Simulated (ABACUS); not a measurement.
## Electronic-structure run, with input and output: NaF (part 1 of 2)

The run: band-structure run of NaF (Fm-3m, 2 atoms in the cell). Method and program: Kohn-Sham DFT of a periodic cell, PBEsol, SSSP 1.3 efficiency PBE, no spin polarisation (ABACUS 3.10.1).

The structure derives from an entry of the Crystallography Open Database.

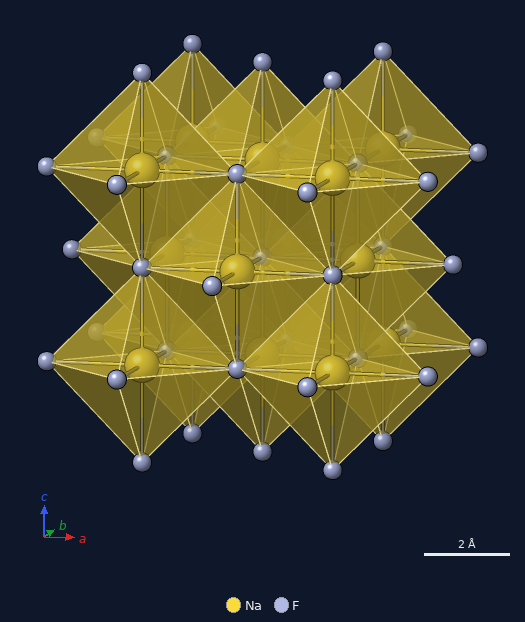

The input geometry (polyhedral view of the cell 4 times as large as that of the calculation, set on its symmetry axes, seen slightly off an axis; polyhedra are completed across the faces of the cell).

Input
```
INPUT_PARAMETERS
suffix              NaF
calculation         scf
basis_type          pw
pseudo_dir          ./
latname             fcc
symmetry            1
dft_functional      pbesol
ecutwfc             55
pseudo_rcut         10
nspin               1
nbands              18
ks_solver           dav
smearing_method     fd
smearing_sigma      0.00367493
scf_thr             1e-08
scf_nmax            100
mixing_type         broyden
mixing_beta         0.7
cal_force           1
cal_stress          1
ecutrho             440
out_chg             1
out_pot             2
out_elf             0
kpar                4
```

File STRU
```
ATOMIC_SPECIES
Na 22.9898 na_pbe_v1.5.uspp.F.UPF
F 18.9984 f_pbe_v1.4.uspp.F.UPF

LATTICE_CONSTANT
8.7683292183

ATOMIC_POSITIONS
Direct

Na
0.0
1
0.0000000000 0.0000000000 0.0000000000 1 1 1

F
0.0
1
0.5000000000 0.5000000000 0.5000000000 1 1 1
```

File KPT
```
K_POINTS
0
Gamma
8 8 8 0 0 0
```

Hardware: 4 threads of AMD EPYC (Zen 3), 16 GiB of memory available, shared host.

Command:
```bash
OMP_NUM_THREADS=1 mpirun -np 4 abacus > log
```

Log
```
ABACUS v3.10.1

               Atomic-orbital Based Ab-initio Computation at UStc

 ------------------------------------------------------------------------------------

 READING GENERAL INFORMATION
                           global_out_dir = OUT.NaF/
                           global_in_card = INPUT
                               pseudo_dir = ./
                              orbital_dir =
                                    DSIZE = 4
                                    GSIZE = 1

 READING UNITCELL INFORMATION
                                    ntype = 2
                  lattice constant (Bohr) = 8.76833
              lattice constant (Angstrom) = 4.64

 READING ATOM TYPE 1
                               atom label = Na
                      L=0, number of zeta = 1
                      L=1, number of zeta = 1
                      L=2, number of zeta = 1
             number of atom for this type = 1

 READING ATOM TYPE 2
                               atom label = F
                      L=0, number of zeta = 1
                      L=1, number of zeta = 1
                      L=2, number of zeta = 1
             number of atom for this type = 1

                        TOTAL ATOM NUMBER = 2
DIRECT COORDINATES
    atom                   x                   y                   z     mag                  vx                  vy                  vz
taud_Na1            0.0000000000        0.0000000000        0.0000000000  0.0000        0.0000000000        0.0000000000        0.0000000000
taud_F1            0.5000000000        0.5000000000        0.5000000000  0.0000        0.0000000000        0.0000000000        0.0000000000

                          Volume (Bohr^3) = 168.535
                             Volume (A^3) = 24.9743

 Lattice vectors: (Cartesian coordinate: in unit of a_0)
                 -0.5                  +0                +0.5
                   +0                +0.5                +0.5
                 -0.5                +0.5                  +0
 Reciprocal vectors: (Cartesian coordinate: in unit of 2 pi/a_0)
                   -1                  -1                  +1
                   +1                  +1                  +1
                   -1                  +1                  -1
 The esolver type has been set to : ksdft_pw

                PAO radial cut off (Bohr) = 10

 Read in pseudopotential file is na_pbe_v1.5.uspp.F.UPF
                     pseudopotential type = US
          exchange-correlation functional = PBE
                 nonlocal core correction = 0
                        valence electrons = 9
                                     lmax = 2
                           number of zeta = 3
                     number of projectors = 5
                           L of projector = 0
                           L of projector = 0
                           L of projector = 1
                           L of projector = 1
                           L of projector = 2
 XC functional updated to : pbesol
          exchange-correlation functional = PBESOL
                PAO radial cut off (Bohr) = 10

 Read in pseudopotential file is f_pbe_v1.4.uspp.F.UPF
                     pseudopotential type = US
          exchange-correlation functional = PBE
                 nonlocal core correction = 0
                        valence electrons = 7
                                     lmax = 1
                           number of zeta = 2
                     number of projectors = 4
                           L of projector = 0
                           L of projector = 0
                           L of projector = 1
                           L of projector = 1
 XC functional updated to : pbesol
          exchange-correlation functional = PBESOL
     initial pseudo atomic orbital number = 9

 SETUP THE ELECTRONS NUMBER
            electron number of element Na = 9
      total electron number of element Na = 9
             electron number of element F = 7
       total electron number of element F = 7
            AUTOSET number of electrons:  = 16
                           occupied bands = 8
                                   NBANDS = 18
                                   NLOCAL = 18

%%%%%%%%%%%%%%%%%%%%%%%%%%%%%%%%%%%%%%%%%%%%%%%%%%%%%%%%%%%%%%%%%%%%%%%%%%%%%%%%%%%%%%%%%%%%%%%%%%%%%%%%%%
 Warning: the number of valence electrons in pseudopotential > 1 for Na: [Ne] 3s1
 Pseudopotentials with additional electrons can yield (more) accurate outcomes, but may be less efficient.
 If you're confident that your chosen pseudopotential is appropriate, you can safely ignore this warning.
%%%%%%%%%%%%%%%%%%%%%%%%%%%%%%%%%%%%%%%%%%%%%%%%%%%%%%%%%%%%%%%%%%%%%%%%%%%%%%%%%%%%%%%%%%%%%%%%%%%%%%%%%%

 SETUP THE PLANE WAVE BASIS
 energy cutoff for charge/potential (unit:Ry) = 220
            fft grid for charge/potential = [ 30, 30, 30 ]
                        fft grid division = [ 1, 1, 1 ]
        big fft grid for charge/potential = [ 45, 45, 45 ]
                                     nbxx = 91125
                                     nrxx = 27000

 SETUP PLANE WAVES FOR CHARGE/POTENTIAL
                    number of plane waves = 9377
                         number of sticks = 583

 PARALLEL PW FOR CHARGE/POTENTIAL
     PROC   COLUMNS(POT)             PW
        1            583           9377
 --------------- sum -------------------
        1            583           9377
                            number of |g| = 146
                                  max |g| = 428
                                  min |g| = 0

 energy cutoff for dense charge/potential (unit:Ry) = 440
      fft grid for dense charge/potential = [ 45, 45, 45 ]
                                     nrxx = 91125

 SETUP PLANE WAVES FOR dense CHARGE/POTENTIAL
                    number of plane waves = 26301
                         number of sticks = 1159

 PARALLEL PW FOR dense CHARGE/POTENTIAL
     PROC   COLUMNS(POT)             PW
        1           1159          26301
 --------------- sum -------------------
        1           1159          26301
                            number of |g| = 289
                                  max |g| = 856
                                  min |g| = 0

----------- Double Check Mixing Parameters Begin ------------
mixing_type: broyden
mixing_beta: 0.7
mixing_gg0: 1
mixing_gg0_min: 0.1
mixing_ndim: 8
----------- Double Check Mixing Parameters End ------------

 LATTICE VECTORS: (CARTESIAN COORDINATE: IN UNIT OF A0)
                 -0.5                  +0                +0.5
                   +0                +0.5                +0.5
                 -0.5                +0.5                  +0
                       right hand lattice = 1
                                   NORM_A = 0.707107
                                   NORM_B = 0.707107
                                   NORM_C = 0.707107
                           ALPHA (DEGREE) = 60
                           BETA  (DEGREE) = 60
                           GAMMA (DEGREE) = 60

 The lattice vectors have been changed (STRU_SIMPLE.cif)

(for optimal symmetric configuration:)
                             BRAVAIS TYPE = 3
                     BRAVAIS LATTICE NAME = 03. Cubic F (face-centered)
                                    ibrav = 3
                                    IBRAV = 3
                                  BRAVAIS = FACE CENTERED CUBIC
                       LATTICE CONSTANT A = 1
Original cell was already a primitive cell.
                        ROTATION MATRICES = 48
              PURE POINT GROUP OPERATIONS = 48
                   SPACE GROUP OPERATIONS = 48
                              POINT GROUP = O_h
               POINT GROUP IN SPACE GROUP = O_h

 SETUP K-POINTS
                                    nspin = 1
                   Input type of k points = Monkhorst-Pack(Gamma)
                                   nkstot = 512
                       right hand lattice = 1
(for reciprocal lattice: )
                             BRAVAIS TYPE = 2
                     BRAVAIS LATTICE NAME = 02. Cubic I (body-centered)
                                    ibrav = 2
                       right hand lattice = 1
(for k-lattice: )
                             BRAVAIS TYPE = 2
                     BRAVAIS LATTICE NAME = 02. Cubic I (body-centered)
                                    ibrav = 2
                       right hand lattice = 1
                        ROTATION MATRICES = 48
                               nkstot_ibz = 29
K-POINTS REDUCTION ACCORDING TO SYMMETRY
     IBZ    DIRECT_X    DIRECT_Y    DIRECT_Z  WEIGHT  ibz2bz
       1  0.00000000  0.00000000  0.00000000  0.0020       0
       2  0.12500000  0.12500000  0.12500000  0.0156       1
       3  0.25000000  0.25000000  0.25000000  0.0156       2
       4  0.37500000  0.37500000  0.37500000  0.0156       3
       5  0.50000000  0.50000000  0.50000000  0.0078       4
       6  0.12500000  0.12500000  0.00000000  0.0117       9
       7  0.25000000  0.25000000  0.12500000  0.0469      10
       8  0.37500000  0.37500000  0.25000000  0.0469      11
       9  0.50000000  0.50000000  0.37500000  0.0469      12
      10  0.50000000  0.37500000  0.37500000  0.0469      13
      11  0.37500000  0.25000000  0.25000000  0.0469      14
      12  0.12500000  0.12500000  0.25000000  0.0234      15
      13  0.25000000  0.25000000  0.00000000  0.0117      18
      14  0.37500000  0.37500000  0.12500000  0.0469      19
      15  0.50000000  0.50000000  0.25000000  0.0469      20
      16 -0.37500000  0.37500000  0.37500000  0.0469      21
      17  0.50000000  0.25000000  0.25000000  0.0234      22
      18  0.37500000  0.37500000  0.00000000  0.0117      27
      19  0.50000000  0.50000000  0.12500000  0.0469      28
      20 -0.25000000  0.37500000  0.37500000  0.0234      29
      21  0.50000000  0.50000000  0.00000000  0.0059      36
      22  0.37500000  0.25000000  0.12500000  0.0469      83
      23  0.50000000  0.37500000  0.25000000  0.0938      84
      24  0.50000000  0.37500000 -0.37500000  0.0469      85
      25  0.50000000  0.37500000  0.12500000  0.0469      92
      26  0.50000000  0.37500000 -0.25000000  0.0938      93
      27 -0.37500000  0.37500000  0.25000000  0.0469      94
      28 -0.12500000  0.50000000  0.37500000  0.0234     101
      29  0.50000000  0.25000000 -0.25000000  0.0117     166

                               nkstot now = 29
[... K-POINTS DIRECT COORDINATES: 29 rows ...]

           k-point number in this process = 8
       minimum distributed K point number = 7
[... stars of the k points ...]

[... K-POINTS CARTESIAN COORDINATES: 8 rows ...]

[... K-POINTS DIRECT COORDINATES: 8 rows ...]

 SETUP PLANE WAVES FOR WAVE FUNCTIONS
     energy cutoff for wavefunc (unit:Ry) = 55
              fft grid for wave functions = [ 30, 30, 30 ]
                    number of plane waves = 1459
                         number of sticks = 163

 PARALLEL PW FOR WAVE FUNCTIONS
     PROC   COLUMNS(POT)             PW
        1            163           1459
 --------------- sum -------------------
        1            163           1459

 SETUP NONLOCAL PSEUDOPOTENTIALS IN PLANE WAVE BASIS
 Na non-local projectors:
 projector 1 L=0
 projector 2 L=0
 projector 3 L=1
 projector 4 L=1
 projector 5 L=2
 F non-local projectors:
 projector 1 L=0
 projector 2 L=0
 projector 3 L=1
 projector 4 L=1
      TOTAL NUMBER OF NONLOCAL PROJECTORS = 21

 Init Non-Local PseudoPotential table :
 Init Non-Local-Pseudopotential done.

                                     npwx = 1211

 Make real space PAO into reciprocal space.
       max mesh points in Pseudopotential = 709
     dq(describe PAO in reciprocal space) = 0.01
                                    max q = 894

 number of pseudo atomic orbitals for Na is 3
WARNING: norm of atomic wavefunction # 3 of atomic type Na is 0.99685, renormalized

 number of pseudo atomic orbitals for F is 2

 -------------------------------------------
 SELF-CONSISTENT
 -------------------------------------------
                                 init_chg = atomic

 PW ALGORITHM --------------- ION=   1  ELEC=   1--------------------------------

 Density error is 0.17798990241
                          Error Threshold = 0.01
----------------------------------------------------------
     Energy           Rydberg                 eV
```
